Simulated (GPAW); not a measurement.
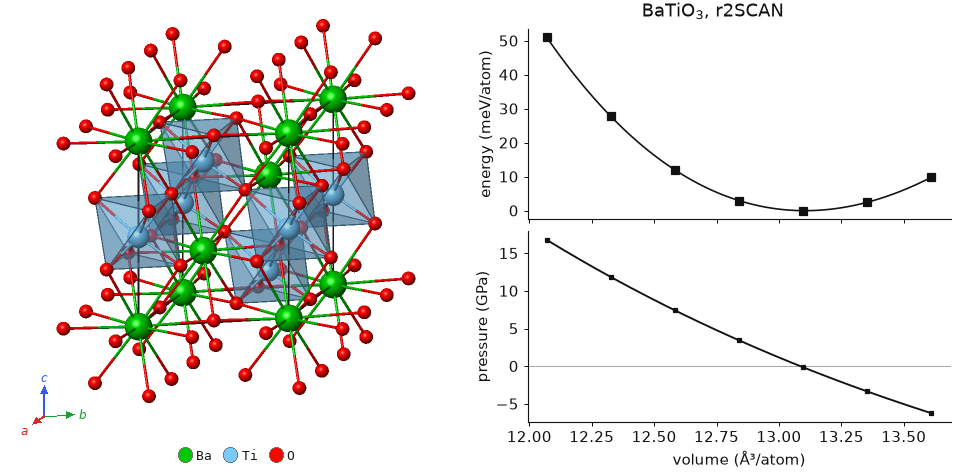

The picture above shows the energy and pressure against volume for BaTiO₃, space group R3m (No. 160). The conventional cell is drawn beside the plot.

Cell as given: a = 4.004 Å, b = 4.004 Å, c = 4.004 Å, α = 89.84°, β = 89.84°, γ = 89.84°; 5 atoms.

Calculation (GPAW 26.7.0): PAW DFT in plane waves, on a grid or in atomic orbitals, no spin polarisation; energies at scaled volumes of the given cell, shape and fractions fixed, counted from the fit's minimum, third-order Birch-Murnaghan fit. Level: r2SCAN.

k mesh 5×5×5; occupations Fermi–Dirac; smearing width 0.05 eV; potentials GPAW PAW data sets (gpaw data 1.2.1); wave cutoff 800 eV; program settings basis pw.

The numbers behind the figure:

| volume (Å³/atom) | energy (meV/atom) | pressure (GPa) |
| --- | --- | --- |
| 12.07 | 50.98 | 16.77 |
| 12.33 | 27.72 | 11.84 |
| 12.58 | 11.96 | 7.41 |
| 12.84 | 2.95 | 3.43 |
| 13.10 | 0.00 | −0.15 |
| 13.35 | 2.49 | −3.36 |
| 13.61 | 9.86 | −6.25 |

Caveats: the fit and the printed pressures don't fully agree, or the minimum lies near the end of the range; shape and atomic fractions are frozen while scaling, which makes layered, chain and framework solids too stiff.

Timing: the r2SCAN equation of state behind this (5 atoms in its input) needed 5.1 min (wall time) on 4 MPI ranks of Arm Neoverse V1. The host was shared with other jobs.
